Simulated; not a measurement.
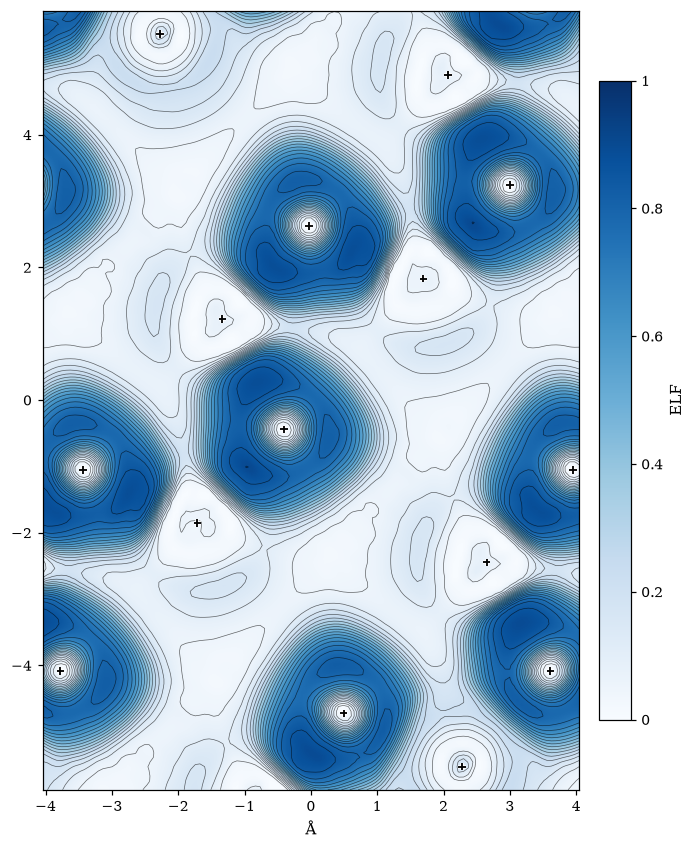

The electron localisation function on a plane through atoms (crosses mark nuclei in the plane).

All numbers below come from an electronic-structure code, DFT PBE, scalar-relativistic, plane waves, PAW.

Candidates:
A. Si16AsC15 (cell with a defect), a = 7.59 Å, b = 7.59 Å, c = 7.59 Å, α = 109.47°, β = 109.47°, γ = 109.47°. Spin-polarised.
B. Si16PC15 (cell charge +1, with a compensating background) (cell with a defect), a = 7.59 Å, b = 7.59 Å, c = 7.59 Å, α = 109.47°, β = 109.47°, γ = 109.47°. 
C. Al17GaN18 (cell with a defect), a = 7.39 Å, b = 7.39 Å, c = 7.39 Å, α = 78.93°, β = 78.93°, γ = 78.93°. 

Q: Which system is this?

A: Candidate C: Al17GaN18 on the (101̄) plane of the calculation cell, which holds Ga, Al and N. Al–N (1.92 Å): the ELF peaks at about 0.90 between the atoms; a shared but strongly polarised pair. Ga–N (1.95 Å): the ELF peaks at about 0.85 in the valence shell of N, 0.7 Å from its nucleus, and is about 0.45 at the midpoint.

Cost: 3 timed runs behind this (PBE relaxation; inputs of 32 to 36 atoms) took 5.4 to 21 s of wall time each, on 8 threads of Arm Neoverse V1. The hosts were shared, so the times are rough. The program was a development build.
